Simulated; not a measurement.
```
CELL_PARAMETERS angstrom
-5.02527 0.00000 -0.08924
-1.10634 0.00000 4.92743
-2.51264 4.81604 -0.04462
ATOMIC_POSITIONS crystal
Li 0.32033 0.50264 0.33199
Li 0.67967 0.49736 0.66801
Nb 0.16574 0.97561 0.68838
Nb 0.83426 0.02439 0.31162
O 0.18230 0.78324 0.00403
O 0.81770 0.21676 0.99597
O 0.54797 0.76501 0.41050
O 0.04852 0.23211 0.41087
O 0.45203 0.23499 0.58950
O 0.95148 0.76789 0.58913
```

Space group P-1; a cell that goes back to a database of computed crystals (as listed there, or changed since), not necessarily the ambient phase; PAW files of the earlier set (soft_1).

Method: DFT PBEsol, scalar-relativistic, plane waves, PAW.

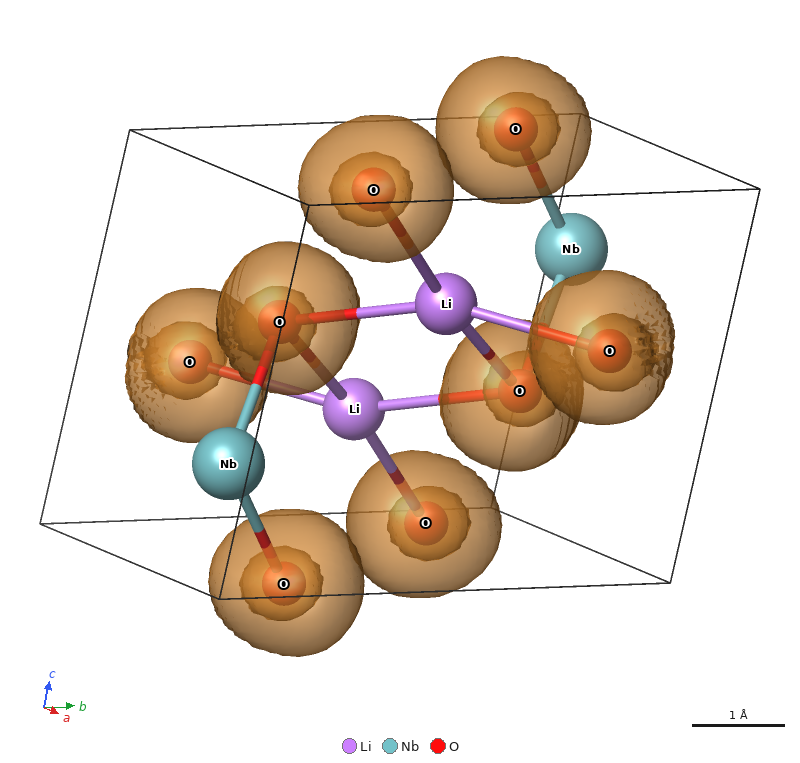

LiNbO$_{3}$. Isosurface of the ELF at 0.75 (orange), seen slightly off an axis. Core shells and regions of very low density are left out. Sticks mark near contacts.

Core electrons are frozen (PAW), and the valence fields are smoothed inside the atomic spheres.

### Identify the bonds, lone pairs and shells in this picture.

The ELF exceeds this value in six regions wrapped around O (the valence shell of each), counted in one cell of 10 atoms. Any copies at cell faces, edges or corners count once.

Values along some short contacts:
Nb–O (1.91 Å): the ELF peaks at about 0.80 in the valence shell of O, 0.6 Å from its nucleus, and drops to about 0.30 between the two atoms: no localised pair shows between them. Li–O (2.00 Å): the ELF peaks at about 0.85 in the valence shell of O, 0.6 Å from its nucleus, and falls to about 0 next to Li: a largely ionic contact.

Timing: the PBEsol single point behind this (10 atoms in its input) needed 11 s of wall time on 4 threads of AMD EPYC 7R43 (Zen 3), with a peak memory of 0.94 GiB. Launch command: `dft run input.yaml --threads 4 --pin off --max-ram 8192MiB --backend cpu --events-out ev --progress --plain --runs-dir out`. The host was shared with other jobs. The program was a development build.
